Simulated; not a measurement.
Input of the run:

```
crystal:
  lattice:
    - [2.9764078218, 0.0, 0.0]
    - [0.0, 2.9764078218, 0.0]
    - [0.0, 0.0, 27.9292234653]
  atoms:
    - { symbol: Ru, position: [0.5, 0.5, 0.3043407207] }
    - { symbol: Al, position: [0.0, 0.0, 0.3576255503] }
    - { symbol: Ru, position: [0.5, 0.5, 0.4109103798] }
    - { symbol: Al, position: [0.0, 0.0, 0.4633640873] }
    - { symbol: Ru, position: [0.5, 0.5, 0.5161545893] }
    - { symbol: Al, position: [0.0, 0.0, 0.5690027734] }
    - { symbol: Ru, position: [0.5, 0.5, 0.6191409097] }
    - { symbol: H, position: [0.0, 0.0, 0.6234374846] }
basis:
  ecutwfc: 420
kpoints:
  mp_grid: { grid: [10, 10, 1] }
hamiltonian:
  xc: pbesol
scf:
  occupations: { method: gaussian, width: 0.1 }
output:
  forces: true
  eigenvalues: true
  write_density: true
  write_potential: true
  elf: true
  volumetric_format: npy
relax:
  adjacent_minimum: "off"
  f_tol: 0.03
  max_steps: 70
  constraints: [{ sites: [0, 1, 2] }]
efield:
  axis: 3
  dipole_correction: true
  ramp_width: 0.04
```

Command:
```bash
dft run input.yaml --threads 2 --pin off --max-ram 5120MiB --backend cpu --events-out ev --progress --plain --runs-dir out
```

What does the potential across the slab give for the work function?

The work function is 4.74 eV at the right face and 4.49 eV at the left. The vacuum levels differ by 0.25 eV, so the slab carries a dipole along its normal. The outermost atoms are 9.3 Å apart, which leaves 18.6 Å of vacuum in a cell 27.9 Å high.

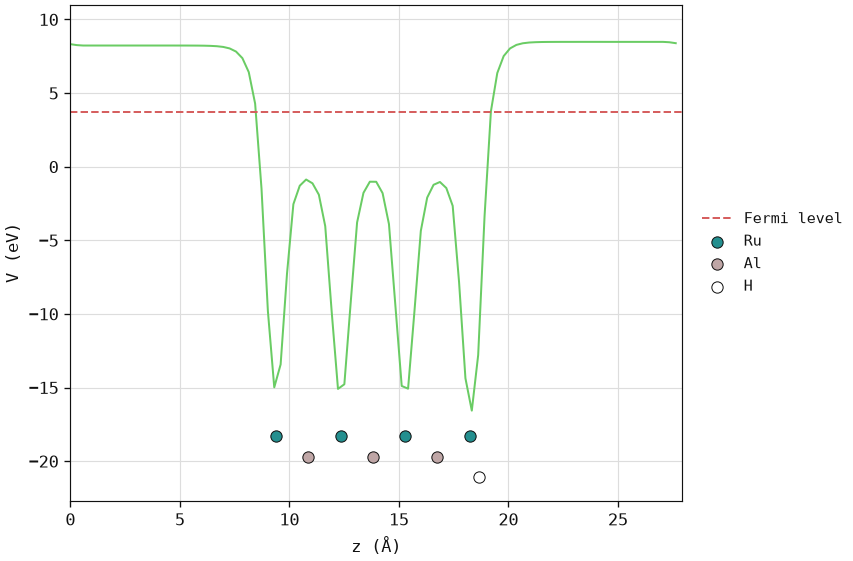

Plane-averaged electrostatic potential energy of an electron across the slab; circles at the bottom mark the heights of the atoms (positions after relaxation).

Timing: the PBEsol relaxation behind this (8 atoms in its input) needed 63 s of wall time on 2 threads of Intel Xeon Platinum 8375C (Ice Lake), with a peak memory of 0.61 GiB. The host was shared with other jobs. The program was a development build.
